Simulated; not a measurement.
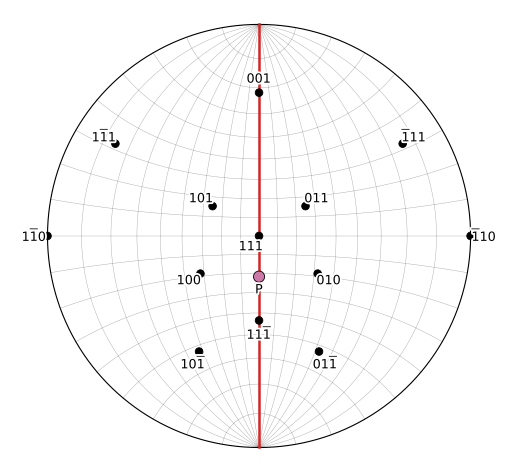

Stereographic projection of plane normals (upper hemisphere) centred on (1 1 1). Crystal: PtSe₂, coordinates from a relaxation at fixed volume with the program, DFT PBE+D3(BJ), scalar-relativistic, plane waves, PAW. All values are computed from the atomic coordinates in the standard setting (tolerance 0.002 Å).

a = 3.760 Å, b = 3.760 Å, c = 4.707 Å, α = 90.00°, β = 90.00°, γ = 120.00°.

Question: Index the pole marked P.

Answer: P is (1 1 0), in four indices (1 1 −2 0), 21.8° from the centre.

Question: Which zone does the coloured great circle trace?

Answer: The zone [1 −1 0]: its poles satisfy h − k = 0.

Question: What is the angle between the normals of (−1 1 0) and (0 1 0), and what are their d_hkl = 1/|g|?

Answer: 60.0°; d = 3.256 Å and 3.256 Å.

A run of the PBE+D3(BJ) fixed-volume relaxation behind this (3 atoms in its input) took 76 s on one thread of AMD EPYC 7R43 (Zen 3). The host was shared with other jobs. The program was a development build.
